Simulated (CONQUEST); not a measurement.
# Single-point calculation at one volume of an equation of state of Ir

Ir (Fm-3m, 2 atoms in the cell), computed with Kohn-Sham DFT of a periodic cell, PBE, PseudoDojo NC PBE, no spin polarisation (CONQUEST 1.3).

The structure derives from an entry of the Crystallography Open Database. It belongs to a series of runs on one base structure; here: volume scaled by 1.06.

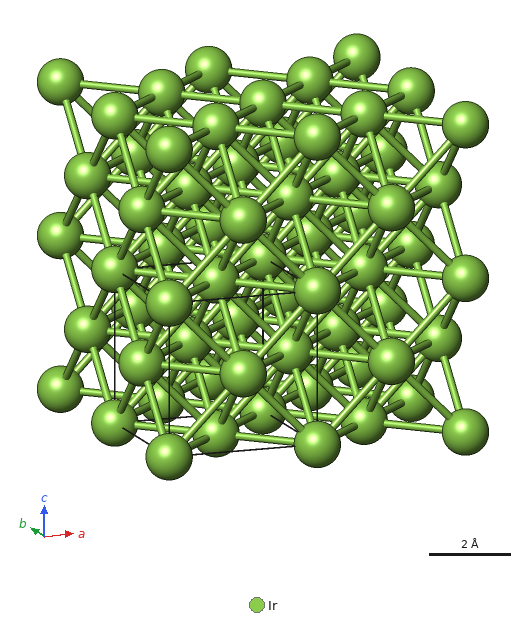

Fig. 1: The input geometry (ball-and-stick view of the cell 2 times as large as that of the calculation, set on its symmetry axes, repeated 2 × 2 × 2, seen slightly off an axis). Near neighbours in the crystal (not all of them lie inside the picture): Ir has 12 Ir at 2.76 Å.

## Key numbers

| quantity | value |
| --- | --- |
| outcome | converged |
| space group (tolerance 0.01 Å) | Fm-3m (225) |
| electrons treated | 34 |
| free energy | −6266.6049 eV |
| Fermi energy | −5.858 eV |
| gap on the k-point mesh | none (metallic) |
| pressure | −4.07 GPa |
| largest force (length of the vector) | under 0.001 eV/Å |
| hardware | 1 thread of Intel Xeon @ 2.50GHz (Skylake/Cascade Lake), 192 GiB of memory available, shared host |
| wall time | 2.3 min |
| peak memory | 0.49 GiB |

## Remarks

Spin–orbit coupling is left out, which matters for Ir.

## The input
```
IO.Title Ir
IO.Coordinates coords.dat
IO.FractionalAtomicCoords T
IO.Iprint 2
IO.Iprint_init 1
General.NumberOfSpecies 1
General.PseudopotentialType hamann
AtomMove.TypeOfRun static
AtomMove.FullStress T
Grid.PointsAlongX 32
Grid.PointsAlongY 32
Grid.PointsAlongZ 36
DM.SolutionMethod diagon
Diag.MPMesh T
Diag.GammaCentred T
Diag.MPMeshX 10
Diag.MPMeshY 10
Diag.MPMeshZ 7
Diag.kT 0.00183747
minE.SCTolerance 1e-6
SC.MaxIters 100
IO.AtomChargeOutput T
%block ChemicalSpeciesLabel
1 192.220 Ir
%endblock
```

Command:
```bash
OMP_NUM_THREADS=1 Conquest
```

## What the program printed
```
Simulation cell dimensions:     5.2198 a0 x     5.2198 a0 x     7.3819 a0

      Atomic coordinates (a0)
         Atom         X         Y         Z  Species
            1    0.0000    0.0000    0.0000        1
            2    2.6099    2.6099    3.6910        1

         Monkhorst-Pack mesh:  10 x  10 x   7 gamma-centred
        This calculation includes non-local pseudopotentials,
         with a maximum core radius of      7.12782221

    Job title: Ir
    Job to be run: static calculation

    Ground state search:
      Support functions represented with PAO basis
      1:1 PAO to SF mapping
      Non-spin-polarised electrons
      Solving for the K matrix using diagonalisation
      Using Fermi-Dirac smearing

    Integration grid size:     32 x   32 x   36

    Integration grid spacing:  0.163 a0 x 0.163 a0 x 0.205 a0

    Number of species:  1
    --------------------------------------------------------
    |   #  mass (au)  Charge (e)  SF Rad (a0)  NSF  Label  |
    --------------------------------------------------------
    |   1    192.220      17.000        7.382   19  Ir     |
    --------------------------------------------------------
          SCF tolerance:                 0.00000100
          SCF iterations:               100

    The functional used will be GGA PBE96

           radial cut-off to be used is taken to be max PAO cut-off radius for this species:    7.127822

           greatest ang. mom. for making density from PAOs:  2
    Minimum blocs/proc is      576. Maximum blocs/proc is      576
    set_atom_dens: In set_atomic_density, electrons :      34.000000000000
 matrix_size & matrix_size_padH =           38          38

    Screened ion int: energy:    -172.944952729687 Ha

    new_SC_potl: Starting.  Tolerance:  0.10000E-05

    PulayMixSC: Starting Pulay mixing, A_up =  0.500 A_dn =  0.500
    PulayMixSC: Spin non-polarised calculation.
          Harris-Foulkes Energy            :      -230.297431622311137 Ha
          GroundState Energy (E-(1/2)TS)   :      -230.297762907429330 Ha
          Free Energy (E-TS)               :      -230.298094192547552 Ha
          DFT Total Energy                 :      -230.288644577162358 Ha
          Total number of electrons        :        34.000000000000682
    PulayMixSC: Pulay iteration     1 residual:              0.19785E-02
          Harris-Foulkes Energy            :      -230.292782305723790 Ha
          GroundState Energy (E-(1/2)TS)   :      -230.293128076324223 Ha
          Free Energy (E-TS)               :      -230.293473846924655 Ha
          DFT Total Energy                 :      -230.292770101586797 Ha
          Total number of electrons        :        34.000017137445155
    PulayMixSC: Pulay iteration     2 residual:              0.67868E-03
          Harris-Foulkes Energy            :      -230.292781755804441 Ha
          GroundState Energy (E-(1/2)TS)   :      -230.293129799261720 Ha
          Free Energy (E-TS)               :      -230.293477842718971 Ha
          DFT Total Energy                 :      -230.292785519050312 Ha
          Total number of electrons        :        34.000028080457753
    PulayMixSC: Pulay iteration     3 residual:              0.22856E-03
          Harris-Foulkes Energy            :      -230.292786277950967 Ha
          GroundState Energy (E-(1/2)TS)   :      -230.293134342578441 Ha
          Free Energy (E-TS)               :      -230.293482407205886 Ha
          DFT Total Energy                 :      -230.292786280969750 Ha
          Total number of electrons        :        34.000034173986968
    PulayMixSC: Pulay iteration     4 residual:              0.72261E-05
          Harris-Foulkes Energy            :      -230.292786361622291 Ha
          GroundState Energy (E-(1/2)TS)   :      -230.293134342440737 Ha
          Free Energy (E-TS)               :      -230.293482323259184 Ha
          DFT Total Energy                 :      -230.292786360835265 Ha
          Total number of electrons        :        34.000033369358967
    PulayMixSC: Pulay iteration     5 residual:              0.95857E-06
    PulayMixSC: Reached SCF tolerance of  0.95857E-06 after      5 iterations
      | Number of electrons      =        34.000033
      |* band energy as 2Tr[K.H] =       -45.433866035957379 Ha
      |  screened ion-ion energy =      -172.944952729686520 Ha
      |  Ha correction           =         0.645390406319580 Ha
      |  XC correction           =       -12.559356675860341 Ha
      | GS Energy as E-(1/2)TS   =      -230.293134342440737 Ha
      | Free Energy as E-TS      =      -230.293482323259184 Ha
      |* Harris-Foulkes energy   =      -230.292786361622291 Ha
      |* DFT total energy        =      -230.292786360835265 Ha
      |  estimated accuracy      =        -0.000000000787026 Ha

    force: Forces on atoms (Ha/a0)
    force:  Atom   X              Y              Z
    force:     1  -0.0000000000  -0.0000000000  -0.0000000000
    force:     2  -0.0000000000   0.0000000000  -0.0000000000

    force: Maximum force :        0.00000000(Ha/a0) on atom         1 in y direction
    force: Force Residual:        0.00000000 Ha/a0
    force: Total stress:          4.33009441     0.00000000     0.00000000 GPa
                             0.00000000     4.33009441     0.00000000
                             0.00000000     0.00000000     3.54911734
    force: Average pressure:     -4.06976872 GPa

    force: Finished force
    get_E_and_F: Change in energy during last step of electronic optimisation: -0.83671E-07

    BIBLIOGRAPHY: Please consider citing the following references in the conquest.bib file

    CONQUEST:         Bowler2002pt, Miyazaki2004, Nakata2020
    Basis:            Bowler2019
    DM:               Bowler:2006xr
    Pseudopotentials: Hamann2013, Bowler2019
    XC functional:    Perdew1996
```
